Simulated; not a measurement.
LiPd

The calculation's input:

```
crystal:
  lattice:
    - [2.7673, 0.0, 0.0]
    - [-1.38365, 2.3965520999, 0.0]
    - [0.0, 0.0, 4.1306]
  atoms:
    - { symbol: Li, position: [0.0, 0.0, 0.0] }
    - { symbol: Pd, position: [0.333333333333, 0.666666666667, 0.5] }
kpoints:
  mp_grid: { grid: [14, 14, 8] }
scf:
  occupations: { method: fermi_dirac, width: 0.05 }
hamiltonian:
  xc: pbesol
  pseudopotentials: { kind: paw }
relax:
  f_tol: 0.002
  max_steps: 80
  cell: {}
output:
  forces: true
  stress: true
  write_density: true
  write_potential: true
  elf: true
  volumetric_format: npy
```

Launched as:

```sh
dft run input.yaml --threads 1 --pin off --max-ram 3072MiB --backend cpu --events-out ev --progress --plain --runs-dir out
```

Below, planes, directions and counts refer to the conventional cell (a = 2.74 Å, b = 2.74 Å, c = 4.15 Å, α = 90.00°, β = 90.00°, γ = 120.00°).

The fields are those of the run's last geometry, not of the input's.

Space group P-6m2; computed without spin polarisation.

These are results of DFT, PBEsol, PAW with the program's default frozen-core files, scalar-relativistic; relaxation of cell and atoms, not measurements.

**What can the converged valence pseudo-density and electron localisation function tell about the bonding?**

Li–Pd (2.61 Å): the density is about 0.24 e/Å³ at the midpoint; the ELF is about 0.25 at the midpoint (no shared electron pair shows on this line).

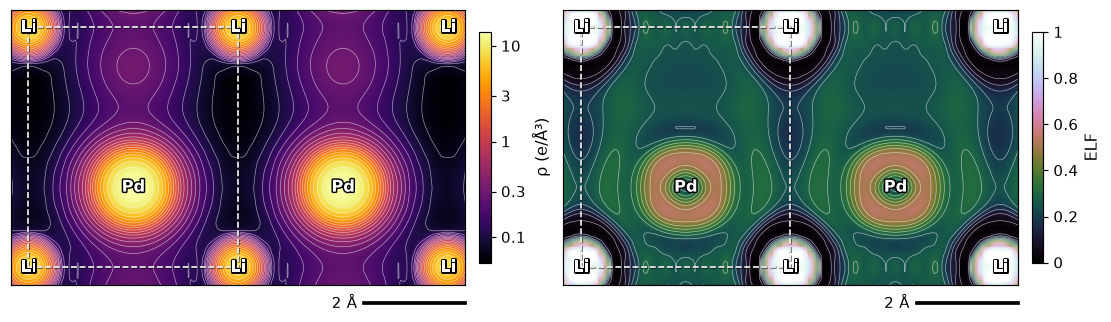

Computed valence pseudo-density and electron localisation function on the (110) plane of the conventional cell, in this order. 

The density is the valence pseudo-density of a PAW calculation; it isn't the true density close to the nuclei.

Cost: the PBEsol relaxation behind this (2 atoms in its input) needed 22 s on one thread of Arm Neoverse V2, with a peak memory of 0.35 GiB. The host was shared, so the time is rough. The program was a development build.
